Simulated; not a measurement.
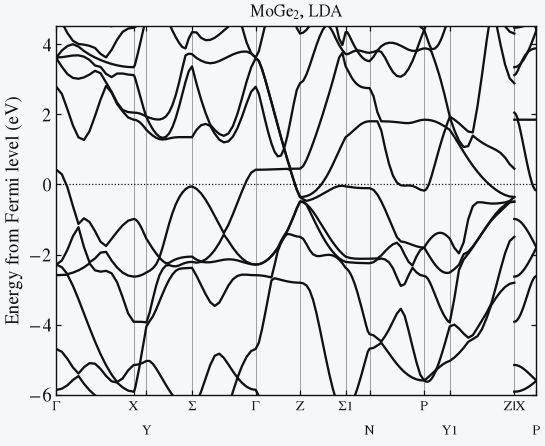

Band structure of MoGe₂, space group I4/mmm, 3 atoms in the primitive cell (a = 3.320 Å, c = 8.186 Å (tetragonal axes)). LDA, built-in PAW, no spin polarisation, no spin-orbit coupling, 11×11×11 k mesh, 420 eV cutoff, Fermi-Dirac smearing of 0.05 eV. Energies are counted from the Fermi level.

A metal: 2 bands cross the Fermi level along this path. At X the nearest levels lie 0.99 eV below and 1.85 eV above the Fermi level.

The PAW data sets were made with another functional. The cell is at −6 GPa in this functional. The cell comes from a database of computed structures, and whether it is the stable form of this composition wasn't checked. In reduced coordinates of the cell that was run, X is (−0.5, 0.5, 0), Y is (−0.5, 0.5, −0.082), Σ is (−0.291, 0.291, −0.291), Z is (0.5, 0.5, −0.5), Σ1 is (0.291, 0.709, −0.709), N is (0, 0.5, −0.5), P is (−0.25, 0.75, −0.25) and Y1 is (0.082, 0.918, −0.5).

Cost: the LDA band structure behind this (3 atoms in its input) took 7.8 s of wall time on 2 threads of Arm Neoverse V1, with a peak memory of 0.4 GiB. The host was shared, so the time is rough. The program was a development build.
